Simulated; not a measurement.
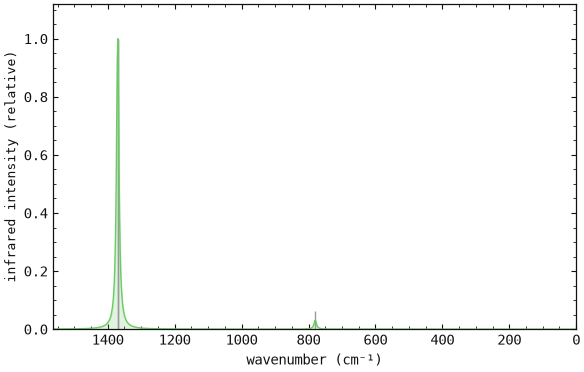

The plot gives the computed infrared spectrum of the zone-centre phonons for BN, space group Fmm2 (No. 42). Lines are broadened by Lorentzians of 8.9 cm⁻¹ full width; the spectrum is scaled to its strongest line. These are zero-field (TO) frequencies; inactive modes don't show.

Structure:
```
CELL_PARAMETERS angstrom
0.00000 3.47791 2.16450
1.25086 0.00000 2.16450
1.25086 3.47791 0.00000
ATOMIC_POSITIONS crystal
B 0.00008 0.00008 0.99992
N 0.66662 0.66662 0.33338
```

How it was computed, with an electronic-structure code: infrared-active and silent optical phonons at the zone centre of an insulator with atoms at rest in the given cell, intensity summed over the level, zero macroscopic field, imaginary frequencies are negative; PAW. Level: r2SCAN, no spin polarisation.

| setting | value |
| --- | --- |
| wave cutoff | 500 eV |
| k mesh | 12×12×12 |
| occupations | fixed |
| pressure | 0 GPa |

Which are the strongest infrared lines?

Answer. The strongest infrared line is at 1370.4 cm⁻¹, followed by 1370.2 (100 % of it) and 780.0 (6 % of it).

Time and hardware: the r2SCAN phonon run behind this took 3.4 min of wall time on one thread of AMD EPYC 9R45 (Zen 5), with a peak memory of 1.4 GiB. Launch command: `dft run input.yaml --threads 1 --pin off --max-ram 3072MiB --backend cpu --events-out ev --progress --plain --runs-dir out`. The host was shared with other jobs. The program was a development build.
